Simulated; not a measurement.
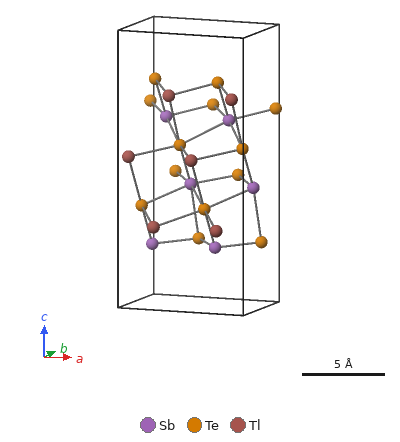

Fig. 1: The input geometry (ball-and-stick view of the 2 × 1 repeat of the cell, with the vacuum cut short, seen slightly off an axis).

## Single-point calculation, with input and output: TlSbTe2

TlSbTe2 (slab, 12 atoms in the cell), set up with DFT, PBE, plane waves, PAW.

The structure derives from an entry of the Crystallography Open Database.

## Input file
```yaml
crystal:
  lattice:
    - [4.4984241266, 0.0, 0.0]
    - [-2.2492120633, 8.0558427459, 0.0]
    - [0.0, 0.0, 25.530071619]
  atoms:
    - { symbol: Sb, position: [0.2558539465, 0.5119585126, 0.3050421451] }
    - { symbol: Te, position: [0.8679634885, 0.7361841524, 0.3166114955] }
    - { symbol: Tl, position: [0.5302893013, 0.0608483793, 0.3626773506] }
    - { symbol: Te, position: [0.1759058267, 0.3520629859, 0.4026657554] }
    - { symbol: Sb, position: [0.8082040338, 0.6166509879, 0.4519041196] }
    - { symbol: Te, position: [0.4282480105, 0.8567479714, 0.4716272129] }
    - { symbol: Tl, position: [0.0773651357, 0.1549692062, 0.5264014209] }
    - { symbol: Te, position: [0.7269397793, 0.4541935776, 0.5509026524] }
    - { symbol: Sb, position: [0.3594347129, 0.7183883641, 0.6081167485] }
    - { symbol: Te, position: [0.9752856412, 0.950054905, 0.6348675583] }
    - { symbol: Tl, position: [0.6449105629, 0.2893512025, 0.6751003391] }
    - { symbol: Te, position: [0.2765829563, 0.5525565461, 0.7042200699] }
basis:
  ecutwfc: 420
kpoints:
  mp_grid: { grid: [8, 5, 1] }
hamiltonian:
  xc: pbe
  pseudopotentials: { kind: paw, source: dft }
scf:
  occupations: { method: gaussian, width: 0.05 }
  algorithm: direct_min
output:
  forces: true
  eigenvalues: true
efield:
  axis: 3
  dipole_correction: true
  ramp_width: 0.04
```

Launch command:
```bash
dft run input.yaml --threads 1 --pin off --max-ram 3072MiB --backend cpu --events-out ev --progress --plain --runs-dir out
```

## The program's output
```
Warning: basis.ecutwfc = 420 eV is below the records' recommended 640 eV, and the density's cutoff is lower with it unless basis.ecutrho_ratio is high enough to keep the records' density cutoff: compare with a run at a higher cutoff
Engine: dft, x86_64-unknown-linux-gnu
Pseudopotentials: kind: paw
Pseudopotential: Sb, paw, valence charge 21, recommended cutoff 460 eV (normal), Sb.paw
Pseudopotential: Te, paw, valence charge 16, recommended cutoff 640 eV (normal), Te.paw
Pseudopotential: Tl, paw, valence charge 21, recommended cutoff 460 eV (normal), Tl.paw
Functional definition: PBE
  parameter kappa = 0.804
  parameter beta = 0.06672455060314922
  exchange = pbe_x(kappa = kappa, mu = beta*pi^2/3)
  correlation = pbe_c(beta = beta)
Error: memory limit exceeded: the `scf loop` phase needs 4.83 GiB against the run's memory maximum of 3.00 GiB; largest carriers: free-energy minimisation 3.19 GiB, wavefunctions 0.76 GiB, unmodelled-tail allowance 0.28 GiB, ion tables 0.16 GiB, eigensolver slots 0.16 GiB; this run sums exchange and correlation above basis.xc_grid: 1 (its plan line states the level, which a resume's fixed deck keeps): xc box scratch, where this phase holds it, is freed by typing basis.xc_grid: 1 where that is served, the dense box, on which forces and the stress change with where the atoms sit on the grid; above 1 it holds sets of fields, each of the dense FFT grid's size, one where xc_sum_sets_ram_shed is told, and more where that grid is small for the threads, which a lower --threads can ease, or where more sets divide its points along the first axis more evenly among the threads; basis.xc_grid: 2 can take less where it holds more than four sets; beside a kernel that the sum folds it holds no such fields, which stand under nonlocal-correlation fold; on files that bring a core charge a lower level frees more under converged xc re-evaluation or converged xc re-evaluation excess, where this phase holds it, and far more under ion tables or, behind the SCF, source scf tables, which hold that charge on the exchange–correlation grid, the cube of the level in points for each point of the dense grid (where the key is left out runs that use forces, runs that use the stress, dielectric runs by a finite field, finite-displacement phonons, runs of phonons.displacement_patterns under a GGA or a meta-GGA, phonons by method: dfpt, dielectric runs by the response, runs on support functions, runs on PAW files under a meta-GGA or a hybrid on one, runs at kind: all_electron or under a hybrid on a GGA, runs under a text's formulas of a gradient, and runs on PAW files that evaluate rPW86 or Becke's exchange or LYP's correlation can take a finer level, which can go by the root key accuracy; a number is taken as typed; a frozen pass over a finer state takes that state's level too); a lower level also moves a phonon response's frequencies, a U that a linear-response series measures and a field's Born charges, by the response (dielectric, § Limitations, in the input reference) or by a finite field; with basis.ecutrho_ratio left out a phonons.method: dfpt run under a GGA can take a denser grid at level 1, and more memory; under checkpoint.post_process_only, output.atomic_orbital_hamiltonian's pass stands at its saved state's level: that level is lowered only in the run that saves the state, and a lower --threads takes less chiefly on a dense grid that is small for the threads; wavefunction blocks cannot be spilled: direct minimisation (scf.algorithm: direct_min) keeps further sets of wavefunction blocks in memory
with nothing else changed it takes a maximum of at least 4.83 GiB, with nothing to spare, and 5.31 GiB leaves up to a tenth: --max-ram 5.31GiB where that set the maximum, else more of the term that did, and with no share typed, where 5.31 GiB is over 0.88 of the host's memory or its container's limit, a share of 0.88 or more that holds the maximum too (--max-ram-frac F), where one does; The budget is ten elevenths of this run's memory maximum, which was set by `override`, `--max-ram`. Only more of that lifts it, as far as the next of its terms, where there is one: `probe`, the memory found free on the host or within its container's limit (plus what this process already holds); `hard-limit-fraction`, `--max-ram-frac`'s share of the host's memory or its container's limit, at most the whole. Or run on fewer --threads (every phase holds memory for each worker), or reduce the deck (k-points, bands, cutoff, basis.xc_grid; a resume cannot: its deck is fixed); --dry-run prints the memory plan (there is none under scf.eigensolver.kind: dense, nor of a phonons: deck that is refused for the q-mesh of its integrals; under relax.cell it leaves out what runs after the relaxation; the manual's page Python interface lists what else it leaves out, under The engine at run.memory_plan())
```

## Outcome

- outcome: refused by the program
- hardware: 1 thread of an x86-64 CPU, shared host

## What went wrong

Settings chosen away from the usual ones: hamiltonian.pseudopotentials set to {"kind": "paw", "source": "dft"}; scf.algorithm set to direct_min. The program refused the input: “memory limit exceeded: the `scf loop` phase needs 4.83 GiB against the run's memory maximum of 3.00 GiB; largest carriers: free-energy minimisation 3.19 GiB, wavefunctions 0.76 GiB, unmodelled-tail allowance 0.28 GiB, ion tables 0.16 GiB, eigensolver slots 0.16 GiB …”

Time and hardware: the run behind this (12 atoms in its input) lasted 0.57 s of wall time on one thread (processor not recorded). The program was a development build.
